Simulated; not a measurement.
Run report: MnSi₃₀, geometry relaxation (part 3 of 3)

Continued. System: MnSi₃₀ (defect cell, 31 atoms in the cell). Method: DFT PBE, scalar-relativistic, plane waves, PAW, spin-polarised; cutoff 420 eV, 2×2×2 k-mesh, Gaussian smearing of 0.02 eV, collinear spins. The structure derives from a Materials Project entry. It belongs to a series of runs on one base structure; here: Mn on a Si site beside a Si vacancy, charge +0, atoms relaxed.

### Trajectory as extended XYZ, continued
```
31
Lattice="-5.4701 5.4701 -5.4701 5.4701 5.4701 5.4701 5.4701 -5.4701 -5.4701" Properties=species:S:1:pos:R:3:forces:R:3 step=2 energy=-22968.44693
Mn    4.2162   -1.2539   -4.2162    0.5876   0.5876  -0.5876
Si    6.8390   -1.3780   -1.3677   -0.0190  -0.0003  -0.0800
Si    1.3677    1.3689   -4.0921    0.0800  -0.0190   0.0003
Si    4.0890    4.1069   -4.0890   -0.0144  -0.0577   0.0144
Si    4.0921    1.3689   -1.3677   -0.0003  -0.0190  -0.0800
Si    1.3677   -1.3780   -6.8390    0.0800  -0.0003   0.0190
Si    6.8415    1.3714    1.3609    0.0243   0.0243   0.0269
Si   -1.3811    4.0890   -4.1069   -0.0144  -0.0144   0.0577
Si    1.3325    4.1314   -1.3325   -0.1346   0.0419   0.1346
Si   -1.3609    1.3714   -6.8415   -0.0269   0.0243  -0.0243
Si    1.3689    1.3677    1.3780   -0.0190   0.0800   0.0003
Si    4.1069    4.0890    1.3811   -0.0577  -0.0144   0.0144
Si    1.3714   -1.3609   -1.3714    0.0243  -0.0269  -0.0243
Si   -1.3387    6.8026   -1.3325    0.0419  -0.1346   0.1346
Si    1.3325    6.8026    1.3387   -0.1346  -0.1346  -0.0419
Si   -1.3780    1.3677   -1.3689   -0.0003   0.0800   0.0190
Si    2.7482    0.0001   -2.7482   -0.1247  -0.0320   0.1247
Si    5.4657   -0.0044    0.0021    0.0003   0.0003   0.0038
Si   -0.0090    2.7527   -2.7148   -0.0447   0.0334   0.0438
Si    2.7125    5.4766   -2.7125   -0.0330   0.0446   0.0330
Si    2.7148    2.7527    0.0090   -0.0438   0.0334   0.0447
Si   -0.0021   -0.0044   -5.4657   -0.0038   0.0003  -0.0003
Si    5.4766    2.7125    2.7576    0.0446  -0.0330   0.0330
Si   -2.7174    5.4611   -2.7148    0.0334  -0.0447   0.0438
Si   -2.7576    2.7125   -5.4766   -0.0330  -0.0330  -0.0446
Si    5.4702   -2.7219   -2.7482   -0.0320  -0.1247   0.1247
Si    2.7148    5.4611    2.7174   -0.0438  -0.0447  -0.0334
Si   -0.0044   -0.0021    0.0044    0.0003  -0.0038  -0.0003
Si    2.7527    2.7148   -5.4611    0.0334  -0.0438   0.0447
Si    5.4611    2.7148   -2.7527   -0.0447  -0.0438  -0.0334
Si    2.7482   -2.7219   -5.4702   -0.1247  -0.1247   0.0320
31
Lattice="-5.4701 5.4701 -5.4701 5.4701 5.4701 5.4701 5.4701 -5.4701 -5.4701" Properties=species:S:1:pos:R:3:forces:R:3 step=3 energy=-22968.70456
Mn    4.3309   -1.1392   -4.3309    0.4526   0.4526  -0.4526
Si    6.8325   -1.3836   -1.3762    0.0073   0.0133   0.0292
Si    1.3762    1.3624   -4.0865   -0.0292   0.0073  -0.0133
Si    4.0845    4.1017   -4.0845    0.0002  -0.0170  -0.0002
Si    4.0865    1.3624   -1.3762    0.0133   0.0073   0.0292
Si    1.3762   -1.3836   -6.8325   -0.0292   0.0133  -0.0073
Si    6.8425    1.3724    1.3673    0.0318   0.0318   0.0277
Si   -1.3856    4.0845   -4.1017    0.0002   0.0002   0.0170
Si    1.3065    4.1419   -1.3065   -0.1669   0.0357   0.1669
Si   -1.3673    1.3724   -6.8425   -0.0277   0.0318  -0.0318
Si    1.3624    1.3762    1.3836    0.0073  -0.0292  -0.0133
Si    4.1017    4.0845    1.3856   -0.0170   0.0002  -0.0002
Si    1.3724   -1.3673   -1.3724    0.0318  -0.0277  -0.0318
Si   -1.3282    6.7766   -1.3065    0.0357  -0.1669   0.1669
Si    1.3065    6.7766    1.3282   -0.1669  -0.1669  -0.0357
Si   -1.3836    1.3762   -1.3624    0.0133  -0.0292  -0.0073
Si    2.7580   -0.0261   -2.7580    0.0657  -0.1452  -0.0657
Si    5.4642   -0.0059    0.0029   -0.0038  -0.0038  -0.0502
Si   -0.0105    2.7538   -2.7085    0.0333  -0.0449   0.0134
Si    2.7024    5.4736   -2.7024   -0.0544  -0.0265   0.0544
Si    2.7085    2.7538    0.0105   -0.0134  -0.0449  -0.0333
Si   -0.0029   -0.0059   -5.4642    0.0502  -0.0038   0.0038
Si    5.4736    2.7024    2.7677   -0.0265  -0.0544   0.0544
Si   -2.7163    5.4596   -2.7085   -0.0449   0.0333   0.0134
Si   -2.7677    2.7024   -5.4736   -0.0544  -0.0544   0.0265
Si    5.4440   -2.7121   -2.7580   -0.1452   0.0657  -0.0657
Si    2.7085    5.4596    2.7163   -0.0134   0.0333   0.0449
Si   -0.0059   -0.0029    0.0059   -0.0038   0.0502   0.0038
Si    2.7538    2.7085   -5.4596   -0.0449  -0.0134  -0.0333
Si    5.4596    2.7085   -2.7538    0.0333  -0.0134   0.0449
Si    2.7580   -2.7121   -5.4440    0.0657   0.0657   0.1452
31
Lattice="-5.4701 5.4701 -5.4701 5.4701 5.4701 5.4701 5.4701 -5.4701 -5.4701" Properties=species:S:1:pos:R:3:forces:R:3 step=4 energy=-22968.90284
Mn    4.4423   -1.0278   -4.4423    0.3235   0.3235  -0.3235
Si    6.8257   -1.3847   -1.3796   -0.0191  -0.0400  -0.0188
Si    1.3796    1.3556   -4.0854    0.0188  -0.0191   0.0400
Si    4.0823    4.0969   -4.0823   -0.0194  -0.0226   0.0194
Si    4.0854    1.3556   -1.3796   -0.0400  -0.0191  -0.0188
Si    1.3796   -1.3847   -6.8257    0.0188  -0.0400   0.0191
Si    6.8500    1.3799    1.3745    0.0020   0.0020   0.0437
Si   -1.3878    4.0823   -4.0969   -0.0194  -0.0194   0.0226
Si    1.2694    4.1491   -1.2694   -0.1226   0.0161   0.1226
Si   -1.3745    1.3799   -6.8500   -0.0437   0.0020  -0.0020
Si    1.3556    1.3796    1.3847   -0.0191   0.0188   0.0400
Si    4.0969    4.0823    1.3878   -0.0226  -0.0194   0.0194
Si    1.3799   -1.3745   -1.3799    0.0020  -0.0437  -0.0020
Si   -1.3210    6.7395   -1.2694    0.0161  -0.1226   0.1226
Si    1.2694    6.7395    1.3210   -0.1226  -0.1226  -0.0161
Si   -1.3847    1.3796   -1.3556   -0.0400   0.0188   0.0191
Si    2.7820   -0.0568   -2.7820    0.1539  -0.0562  -0.1539
Si    5.4661   -0.0040    0.0031    0.0107   0.0107  -0.0045
Si   -0.0069    2.7479   -2.7043    0.0023  -0.0309   0.0158
Si    2.6870    5.4621   -2.6870   -0.0492  -0.0027   0.0492
Si    2.7043    2.7479    0.0069   -0.0158  -0.0309  -0.0023
Si   -0.0031   -0.0040   -5.4661    0.0045   0.0107  -0.0107
Si    5.4621    2.6870    2.7831   -0.0027  -0.0492   0.0492
Si   -2.7222    5.4632   -2.7043   -0.0309   0.0023   0.0158
Si   -2.7831    2.6870   -5.4621   -0.0492  -0.0492   0.0027
Si    5.4133   -2.6881   -2.7820   -0.0562   0.1539  -0.1539
Si    2.7043    5.4632    2.7222   -0.0158   0.0023   0.0309
Si   -0.0040   -0.0031    0.0040    0.0107   0.0045  -0.0107
Si    2.7479    2.7043   -5.4632   -0.0309  -0.0158  -0.0023
Si    5.4632    2.7043   -2.7479    0.0023  -0.0158   0.0309
Si    2.7820   -2.6881   -5.4133    0.1539   0.1539   0.0562
31
Lattice="-5.4701 5.4701 -5.4701 5.4701 5.4701 5.4701 5.4701 -5.4701 -5.4701" Properties=species:S:1:pos:R:3:forces:R:3 step=5 energy=-22969.06449
Mn    4.5528   -0.9173   -4.5528    0.2472   0.2472  -0.2472
Si    6.8155   -1.3946   -1.3841   -0.0189  -0.0076  -0.0041
Si    1.3841    1.3454   -4.0755    0.0041  -0.0189   0.0076
Si    4.0750    4.0924   -4.0750   -0.0037  -0.0065   0.0037
Si    4.0755    1.3454   -1.3841   -0.0076  -0.0189  -0.0041
Si    1.3841   -1.3946   -6.8155    0.0041  -0.0076   0.0189
Si    6.8622    1.3921    1.3772    0.0209   0.0209   0.0269
Si   -1.3951    4.0750   -4.0924   -0.0037  -0.0037   0.0065
Si    1.2358    4.1508   -1.2358   -0.0834   0.0199   0.0834
Si   -1.3772    1.3921   -6.8622   -0.0269   0.0209  -0.0209
Si    1.3454    1.3841    1.3946   -0.0189   0.0041   0.0076
Si    4.0924    4.0750    1.3951   -0.0065  -0.0037   0.0037
Si    1.3921   -1.3772   -1.3921    0.0209  -0.0269  -0.0209
Si   -1.3193    6.7059   -1.2358    0.0199  -0.0834   0.0834
Si    1.2358    6.7059    1.3193   -0.0834  -0.0834  -0.0199
Si   -1.3946    1.3841   -1.3454   -0.0076   0.0041   0.0189
Si    2.8240   -0.0840   -2.8240    0.0811  -0.0346  -0.0811
Si    5.4682   -0.0019    0.0064   -0.0010  -0.0010  -0.0094
Si   -0.0099    2.7391   -2.6980    0.0007  -0.0248   0.0227
Si    2.6702    5.4581   -2.6702   -0.0400  -0.0181   0.0400
Si    2.6980    2.7391    0.0099   -0.0227  -0.0248  -0.0007
Si   -0.0064   -0.0019   -5.4682    0.0094  -0.0010   0.0010
Si    5.4581    2.6702    2.7999   -0.0181  -0.0400   0.0400
Si   -2.7310    5.4602   -2.6980   -0.0248   0.0007   0.0227
Si   -2.7999    2.6702   -5.4581   -0.0400  -0.0400   0.0181
Si    5.3861   -2.6461   -2.8240   -0.0346   0.0811  -0.0811
Si    2.6980    5.4602    2.7310   -0.0227   0.0007   0.0248
Si   -0.0019   -0.0064    0.0019   -0.0010   0.0094   0.0010
Si    2.7391    2.6980   -5.4602   -0.0248  -0.0227  -0.0007
Si    5.4602    2.6980   -2.7391    0.0007  -0.0227   0.0248
Si    2.8240   -2.6461   -5.3861    0.0811   0.0811   0.0346
31
Lattice="-5.4701 5.4701 -5.4701 5.4701 5.4701 5.4701 5.4701 -5.4701 -5.4701" Properties=species:S:1:pos:R:3:forces:R:3 step=6 energy=-22969.16371
Mn    4.6658   -0.8043   -4.6658    0.1370   0.1370  -0.1370
Si    6.8054   -1.3999   -1.3848   -0.0081  -0.0159   0.0013
Si    1.3848    1.3353   -4.0702   -0.0013  -0.0081   0.0159
Si    4.0709    4.0861   -4.0709   -0.0198  -0.0062   0.0198
Si    4.0702    1.3353   -1.3848   -0.0159  -0.0081   0.0013
Si    1.3848   -1.3999   -6.8054   -0.0013  -0.0159   0.0081
Si    6.8770    1.4069    1.3838    0.0112   0.0112   0.0109
Si   -1.3991    4.0709   -4.0861   -0.0198  -0.0198   0.0062
Si    1.1996    4.1562   -1.1996   -0.0283   0.0083   0.0283
Si   -1.3838    1.4069   -6.8770   -0.0109   0.0112  -0.0112
Si    1.3353    1.3848    1.3999   -0.0081  -0.0013   0.0159
Si    4.0861    4.0709    1.3991   -0.0062  -0.0198   0.0198
Si    1.4069   -1.3838   -1.4069    0.0112  -0.0109  -0.0112
Si   -1.3139    6.6697   -1.1996    0.0083  -0.0283   0.0283
Si    1.1996    6.6697    1.3139   -0.0283  -0.0283  -0.0083
Si   -1.3999    1.3848   -1.3353   -0.0159  -0.0013   0.0081
Si    2.8621   -0.1040   -2.8621    0.0166  -0.0041  -0.0166
Si    5.4715    0.0014    0.0116   -0.0052  -0.0052   0.0025
Si   -0.0112    2.7298   -2.6886    0.0105   0.0057   0.0103
Si    2.6533    5.4491   -2.6533   -0.0122  -0.0076   0.0122
Si    2.6886    2.7298    0.0112   -0.0103   0.0057  -0.0105
Si   -0.0116    0.0014   -5.4715   -0.0025  -0.0052   0.0052
Si    5.4491    2.6533    2.8168   -0.0076  -0.0122   0.0122
Si   -2.7403    5.4589   -2.6886    0.0057   0.0105   0.0103
Si   -2.8168    2.6533   -5.4491   -0.0122  -0.0122   0.0076
Si    5.3661   -2.6080   -2.8621   -0.0041   0.0166  -0.0166
Si    2.6886    5.4589    2.7403   -0.0103   0.0105  -0.0057
Si    0.0014   -0.0116   -0.0014   -0.0052  -0.0025   0.0052
Si    2.7298    2.6886   -5.4589    0.0057  -0.0103  -0.0105
Si    5.4589    2.6886   -2.7298    0.0105  -0.0103  -0.0057
Si    2.8621   -2.6080   -5.3661    0.0166   0.0166   0.0041
31
Lattice="-5.4701 5.4701 -5.4701 5.4701 5.4701 5.4701 5.4701 -5.4701 -5.4701" Properties=species:S:1:pos:R:3:forces:R:3 step=7 energy=-22969.18820
Mn    4.7618   -0.7083   -4.7618    0.0044   0.0044  -0.0044
Si    6.7989   -1.4026   -1.3807    0.0055   0.0147   0.0141
Si    1.3807    1.3288   -4.0675   -0.0141   0.0055  -0.0147
Si    4.0603    4.0756   -4.0603    0.0125   0.0107  -0.0125
Si    4.0675    1.3288   -1.3807    0.0147   0.0055   0.0141
Si    1.3807   -1.4026   -6.7989   -0.0141   0.0147  -0.0055
Si    6.8851    1.4150    1.3860   -0.0029  -0.0029   0.0069
Si   -1.4098    4.0603   -4.0756    0.0125   0.0125  -0.0107
Si    1.1848    4.1649   -1.1848   -0.0049   0.0022   0.0049
Si   -1.3860    1.4150   -6.8851   -0.0069  -0.0029   0.0029
Si    1.3288    1.3807    1.4026    0.0055  -0.0141  -0.0147
Si    4.0756    4.0603    1.4098    0.0107   0.0125  -0.0125
Si    1.4150   -1.3860   -1.4150   -0.0029  -0.0069   0.0029
Si   -1.3052    6.6549   -1.1848    0.0022  -0.0049   0.0049
Si    1.1848    6.6549    1.3052   -0.0049  -0.0049  -0.0022
Si   -1.4026    1.3807   -1.3288    0.0147  -0.0141  -0.0055
Si    2.8787   -0.1081   -2.8787   -0.0099  -0.0009   0.0099
Si    5.4671   -0.0030    0.0237   -0.0116  -0.0116  -0.0296
Si   -0.0091    2.7267   -2.6782   -0.0011  -0.0079   0.0021
Si    2.6457    5.4476   -2.6457    0.0050  -0.0055  -0.0050
Si    2.6782    2.7267    0.0091   -0.0021  -0.0079   0.0011
Si   -0.0237   -0.0030   -5.4671    0.0296  -0.0116   0.0116
Si    5.4476    2.6457    2.8244   -0.0055   0.0050  -0.0050
Si   -2.7434    5.4610   -2.6782   -0.0079  -0.0011   0.0021
Si   -2.8244    2.6457   -5.4476    0.0050   0.0050   0.0055
Si    5.3620   -2.5914   -2.8787   -0.0009  -0.0099   0.0099
Si    2.6782    5.4610    2.7434   -0.0021  -0.0011   0.0079
Si   -0.0030   -0.0237    0.0030   -0.0116   0.0296   0.0116
Si    2.7267    2.6782   -5.4610   -0.0079  -0.0021   0.0011
Si    5.4610    2.6782   -2.7267   -0.0011  -0.0021   0.0079
Si    2.8787   -2.5914   -5.3620   -0.0099  -0.0099   0.0009
31
Lattice="-5.4701 5.4701 -5.4701 5.4701 5.4701 5.4701 5.4701 -5.4701 -5.4701" Properties=species:S:1:pos:R:3:forces:R:3 step=8 energy=-22969.18873
Mn    4.7646   -0.7055   -4.7646   -0.0011  -0.0011   0.0011
Si    6.8012   -1.4018   -1.3800   -0.0001  -0.0042  -0.0003
Si    1.3800    1.3311   -4.0683    0.0003  -0.0001   0.0042
Si    4.0625    4.0782   -4.0625   -0.0043  -0.0006   0.0043
Si    4.0683    1.3311   -1.3800   -0.0042  -0.0001  -0.0003
Si    1.3800   -1.4018   -6.8012    0.0003  -0.0042   0.0001
Si    6.8818    1.4117    1.3873    0.0036   0.0036  -0.0009
Si   -1.4075    4.0625   -4.0782   -0.0043  -0.0043   0.0006
Si    1.1841    4.1641   -1.1841   -0.0005   0.0032   0.0005
Si   -1.3873    1.4117   -6.8818    0.0009   0.0036  -0.0036
Si    1.3311    1.3800    1.4018   -0.0001   0.0003   0.0042
Si    4.0782    4.0625    1.4075   -0.0006  -0.0043   0.0043
Si    1.4117   -1.3873   -1.4117    0.0036   0.0009  -0.0036
Si   -1.3060    6.6542   -1.1841    0.0032  -0.0005   0.0005
Si    1.1841    6.6542    1.3060   -0.0005  -0.0005  -0.0032
Si   -1.4018    1.3800   -1.3311   -0.0042   0.0003   0.0001
Si    2.8735   -0.1063   -2.8735    0.0043   0.0002  -0.0043
Si    5.4663   -0.0038    0.0189    0.0017   0.0017   0.0005
Si   -0.0096    2.7274   -2.6791    0.0023   0.0011   0.0019
Si    2.6461    5.4455   -2.6461   -0.0013  -0.0041   0.0013
Si    2.6791    2.7274    0.0096   -0.0019   0.0011  -0.0023
Si   -0.0189   -0.0038   -5.4663   -0.0005   0.0017  -0.0017
Si    5.4455    2.6461    2.8240   -0.0041  -0.0013   0.0013
Si   -2.7427    5.4605   -2.6791    0.0011   0.0023   0.0019
Si   -2.8240    2.6461   -5.4455   -0.0013  -0.0013   0.0041
Si    5.3638   -2.5966   -2.8735    0.0002   0.0043  -0.0043
Si    2.6791    5.4605    2.7427   -0.0019   0.0023  -0.0011
Si   -0.0038   -0.0189    0.0038    0.0017  -0.0005  -0.0017
Si    2.7274    2.6791   -5.4605    0.0011  -0.0019  -0.0023
Si    5.4605    2.6791   -2.7274    0.0023  -0.0019  -0.0011
Si    2.8735   -2.5966   -5.3638    0.0043   0.0043  -0.0002
```

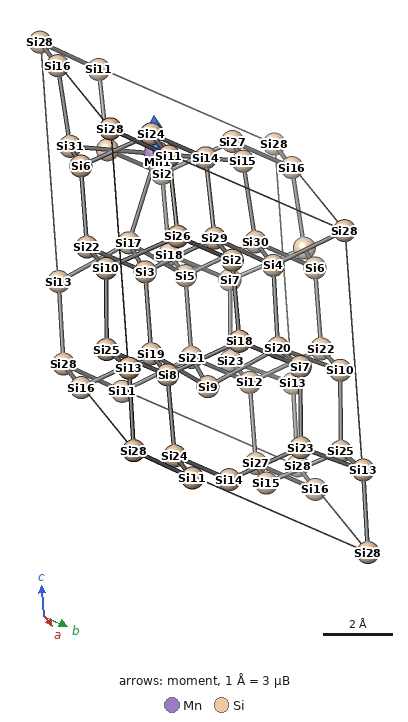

Figure 1. Magnetic moments of the sites as blue arrows (ball-and-stick view of the cell of the calculation, seen slightly off an axis; atoms are numbered from 1 in the order of the input); small moments hardly show. The run is collinear, so the axis drawn is arbitrary. Site moments: Mn1 (3.44 μB). They are counted near the atoms and needn't add up to the moment of the cell.

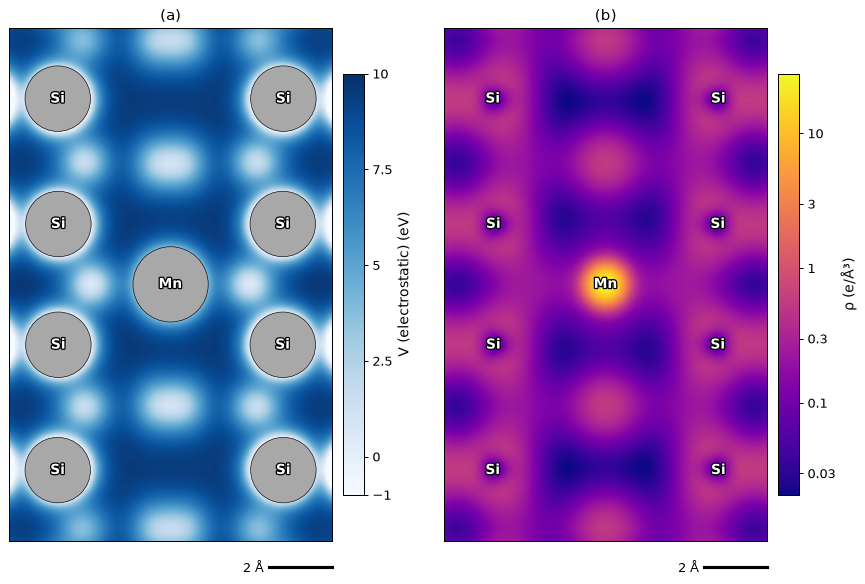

Figure 2. (a) electrostatic potential energy of an electron; (b) valence pseudo-density on the (110) plane of the calculation cell. Grey discs, where drawn, cover atomic cores. Away from the nuclei the density in this plane falls to 0.02 e/Å³ at its lowest. Outside the cores the potential energy rises away from the atoms and is highest about 2.2 Å from the nearest atoms; outside the discs it spans about 10 eV, and its zero is arbitrary. The fields are those of the smooth PAW valence density.

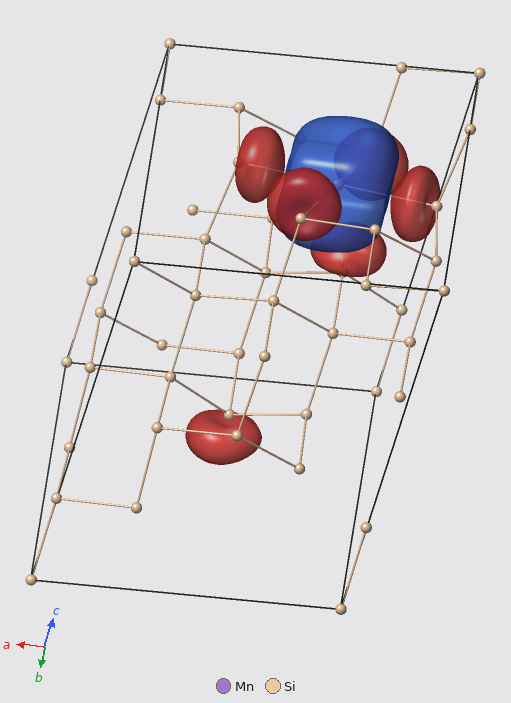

Figure 3. Isosurfaces of the spin density at +0.006 (blue) and −0.006 e/Å³ (red), seen at an oblique angle. Sticks mark near contacts. The outline is the calculation cell. The largest spin moments sit on Mn: +3.4 μB in one cell of 31 atoms. The cell of the calculation (31 atoms) carries 3.5 μB net.

### Results in brief

```csv
quantity,value
outcome,converged
electrons treated,135
free energy,−22969.1887 eV
Fermi energy,5.539 eV
gap on the k-point mesh,none (metallic)
net moment of the cell,3.50 μB
integrated absolute moment,4.30 μB
final volume,654.70 Å³
largest force (length of the vector) at the end,0.006 eV/Å
hardware,"4 threads of Arm Neoverse V2, 24 GiB of memory available, shared host"
wall time,1.9 min (CPU time 7.2 min)
peak memory,1.6 GiB
```
